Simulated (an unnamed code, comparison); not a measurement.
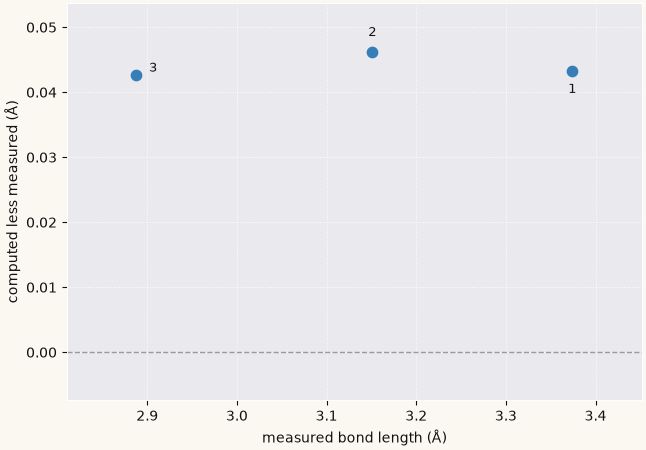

Plotted: comparison of calculated and measured values of the bond length for CsPb₂Br₅ (layered tetragonal), space group I4/mcm (No. 140). The deviations are plotted against the measured values. Points: 1 = Pb-Br(l) no.3; 2 = Br(c)-Pb no.2; 3 = Pb-Br(l) no.1.

Method: density functional and related methods for the ideal system with static nuclei, beside a published experiment (unnamed code).

- measurement temperature: 300 K
- method: PBE
- wave cutoff: 420 eV
- k mesh: 4x4x4

The measurement: single-crystal XRD; bulk crystal.

**How well does the calculation follow the measurement?**

The mean deviation, computed less measured, is 0.044 Å and the mean absolute deviation 0.044 Å; every computed value is too high.

Notes kept with the whole set of runs made for this paper; some concern runs or levels that aren't shown here:
- Cells, moduli and phonons were computed without spin-orbit coupling.

Run times: 6 of the runs behind this (unnamed code; inputs of 16 atoms) took 20 s to 4.5 min of wall time each (median 67 s), on 8 threads of Arm Neoverse V1 or Intel Xeon 6975P-C (Granite Rapids). The hosts were shared with other jobs. The unnamed code was a development build.
